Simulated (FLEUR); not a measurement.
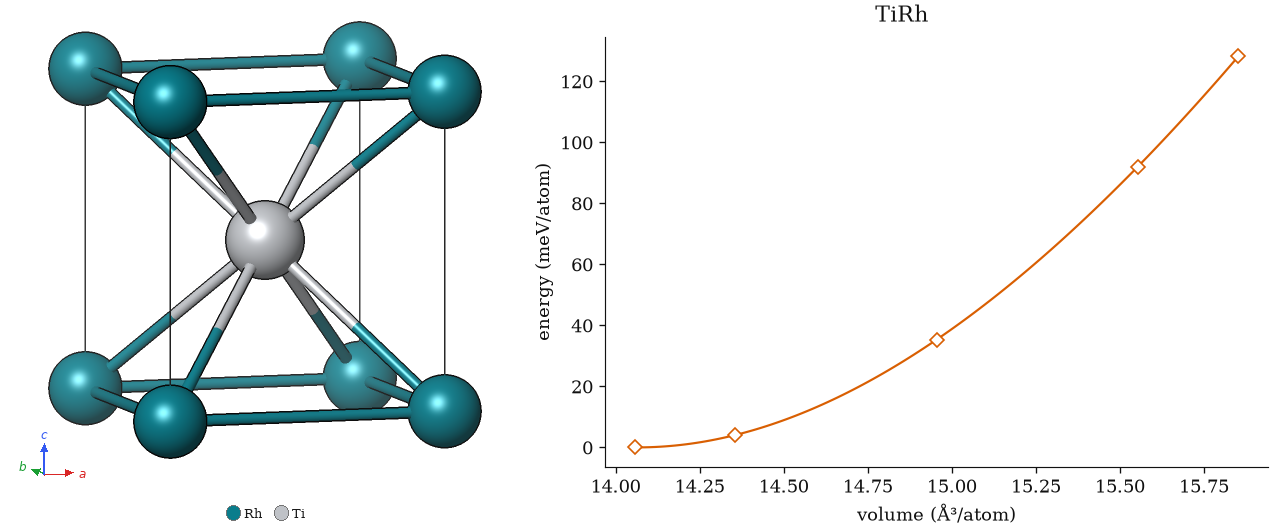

The plot gives the computed energy against volume for TiRh, space group P4/mmm (No. 123). The conventional cell is drawn beside the plot.

Structure:
```
Rh Ti
1.0
     2.98800    0.00000    0.00000
     0.00000    2.98800    0.00000
     0.00000    0.00000    3.35000
Rh Ti
1 1
Direct
  0.00000 0.00000 0.00000
  0.50000 0.50000 0.50000
```

How it was computed, with FLEUR MaX-R8.1 (later development tree): all-electron LAPW DFT, no spin polarisation; energies at scaled volumes of the given cell, shape and fractions fixed, counted from the fit's minimum, third-order Birch-Murnaghan fit. Level: LDA.

```json
{"setting": "k mesh", "value": "9×9×8"}
{"setting": "occupations", "value": "Fermi–Dirac"}
{"setting": "smearing width", "value": "0.05 eV"}
{"setting": "potentials", "value": "all electron"}
{"setting": "program settings", "value": "basis FLAPW, kmax 4.67 1/bohr"}
```

This calculation gives: equilibrium volume 14.07 Å³/atom and bulk modulus 226 GPa.

Now the level changes from LDA to SCAN. Predict the effect.

The equilibrium volume rises from 14.07 to 14.57 Å³/atom (+3.6 %) and the bulk modulus falls from 226 to 216 GPa (−4.4 %).

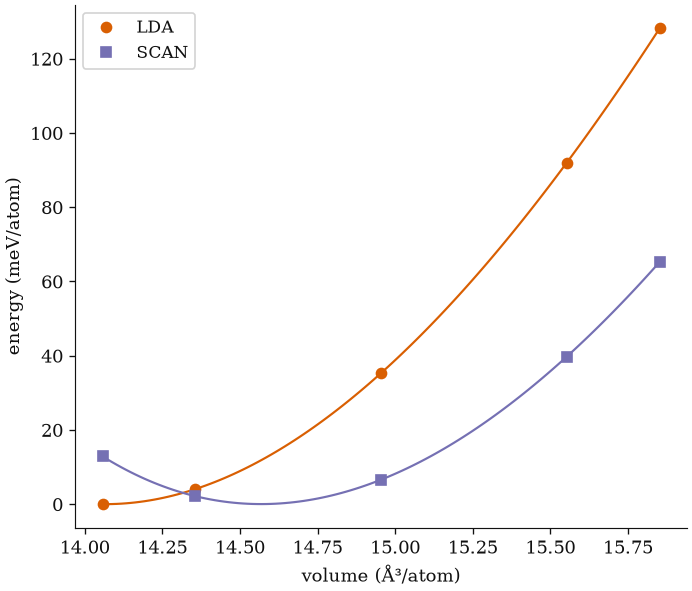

The two results together.

For LDA, limits of the calculation: the fit and the printed pressures may not fully agree, or the minimum may lie near the end of the range; the atomic fractions, and in a volume scan the shape, are frozen while scaling, which makes layered, chain and framework solids too stiff.

For SCAN, limits of the calculation: the atomic fractions, and in a volume scan the shape, are frozen while scaling, which makes layered, chain and framework solids too stiff.

V0 and the bulk modulus come from third-order Birch–Murnaghan fits.
